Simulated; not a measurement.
The input:

```yaml
crystal:
  lattice:
    - [3.9924001523, 0.0, 0.0]
    - [-1.9962000762, 3.457519954, 0.0]
    - [0.0, 0.0, 7.03236271]
  atoms:
    - { symbol: Hf, position: [0.0, 0.0, 0.0] }
    - { symbol: Te, position: [0.6666666667, 0.3333333333, 0.75269935] }
    - { symbol: Te, position: [0.3333333333, 0.6666666667, 0.24730065] }
hamiltonian:
  xc: revpbe
  pseudopotentials: { kind: paw }
kpoints:
  mp_grid: { grid: [8, 8, 4] }
  band_path:
    path:
      - [[0.0, 0.0, 0.0], [0.5, 0.0, 0.0], [0.3333333333, 0.3333333333, 0.0], [0.0, 0.0, 0.0], [0.0, 0.0, 0.5], [0.5, 0.0, 0.5], [0.3333333333, 0.3333333333, 0.5], [0.0, 0.0, 0.5]]
      - [[0.5, 0.0, 0.5], [0.5, 0.0, 0.0]]
      - [[0.3333333333, 0.3333333333, 0.0], [0.3333333333, 0.3333333333, 0.5]]
    npoints: 14
scf:
  occupations: { method: fermi_dirac, width: 0.05 }
  n_extra_bands: 7
output:
  forces: true
  stress: true
  eigenvalues: true
  fatbands: true
```

System: CdI2-type HfTe2, space group P-3m1, 3 atoms in the cell.

revPBE, built-in PAW, no spin polarisation, no spin-orbit coupling, 8×8×4 k mesh, 420 eV cutoff, Fermi-Dirac smearing of 0.05 eV.

What will the band structure look like? The path is Γ–M–K–Γ–A–L–H–A|L–M|K–H.

A metal: bands cross the Fermi level along this path. The last band that the electron count would fill rises to 0.26 eV above the Fermi level at Γ, leaving holes there, and the next band dips to 0.08 eV below it at L, holding electrons: an overlap of 0.34 eV. At H the nearest levels lie 2.05 eV below and 1.49 eV above the Fermi level.

Spin-orbit coupling is left out, which matters for Hf and Te. The PAW data sets were made with another functional. The cell is a database's computed one.

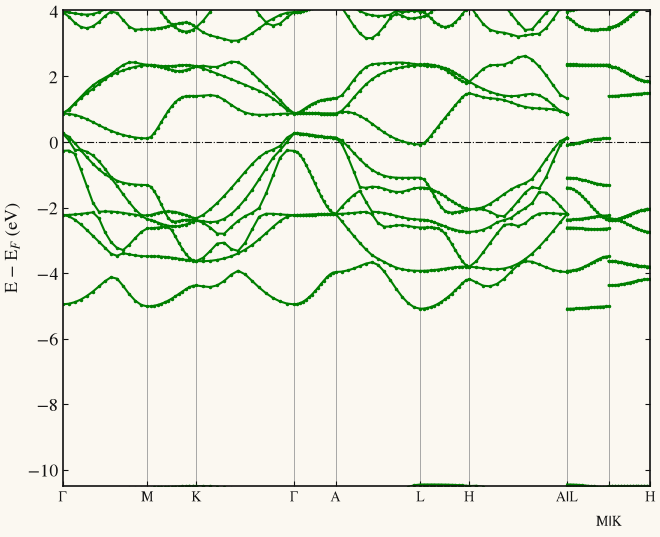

Band structure. Energies are counted from the Fermi level.

The revPBE band structure behind this (3 atoms in its input) took 12 s of wall time on 2 threads of Intel Xeon at 2.7 GHz, with a peak memory of 0.51 GiB. Launch command: `dft run input.yaml --threads 2 --pin off --max-ram 5632MiB --backend cpu --events-out ev --progress --plain --runs-dir out`. The host was shared with other jobs. The program was a development build.
